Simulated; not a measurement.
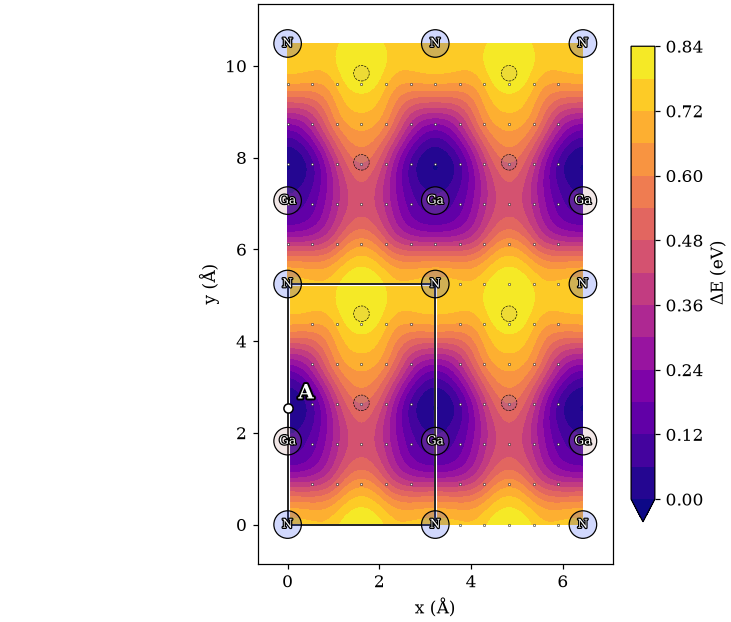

Cl on a GaN(100) slab cut from the P6_3mc phase, its upper half relaxed before the scan (8 atoms of substrate and one adsorbate in a 1 × 1 cell). Cl is moved over the surface cell; relaxed at each place: the height of the adsorbate's atoms; substrate rigid; the origin of the map has the adsorbate above N8. Places are given modulo a cell vector. The map is drawn in real space over the plane of the surface. The scan uses a 6 × 6 grid; 24 points were computed and 12 follow by symmetry. Energies: eV, counted from the lowest grid point. With one adsorbate in each 1 × 1 cell, its nearest image is 3.2 Å away, so neighbouring adsorbates interact. Level of theory: DFT PBE, scalar-relativistic, plane waves, PAW. Settings: cutoff 420 eV, k-mesh 8×5×1, gaussian smearing 0.05 eV, spin-polarised.

Drawn: filled contours, dots at the grid points, labelled circles for the atoms of the top layer and small ones for the second layer, the outline of one cell of the 2 × 2 shown, the point A. Between grid points the surface is interpolated.

Find the lowest pass out of the well at A.

Answer. The easiest path leads from the well at (0/6, 3/6) of the cell vectors [nearest 1 Ga at 2.37 Å] to its copy one period on. Its highest point lies about 0.46 eV above the bottom of the first well on the interpolated surface, at the trough between two rows of top atoms, (3/6, 2/6) of the cell vectors. This is the barrier on the constrained surface; relaxing the other coordinates would change it. Long-range motion along the hardest cell direction needs about 0.74 eV, so the motion is anisotropic.

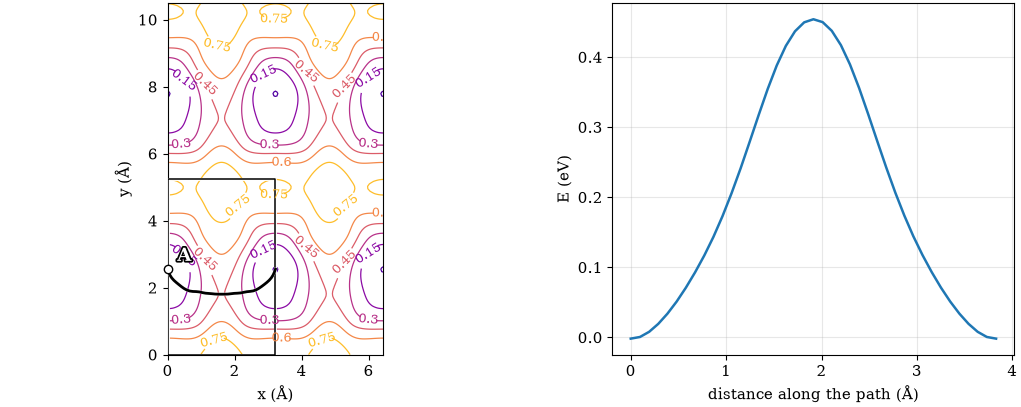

The picture shows contour lines labelled in eV, a line along the lowest path, the outline of one cell of the 2 × 2 shown, the energy along the path at the right. Between grid points the surface is interpolated.

PAW datasets: the set soft_1.

Time and hardware: the run behind this (9 atoms in its input) took 42 min (wall time) on 4 threads of Arm Neoverse V1. The command was `dft run input.yaml --threads 4 --pin off --max-ram 12288MiB --backend cpu --events-out ev --progress --plain --runs-dir out`. The host was shared, so the time is rough. The program was a development build.
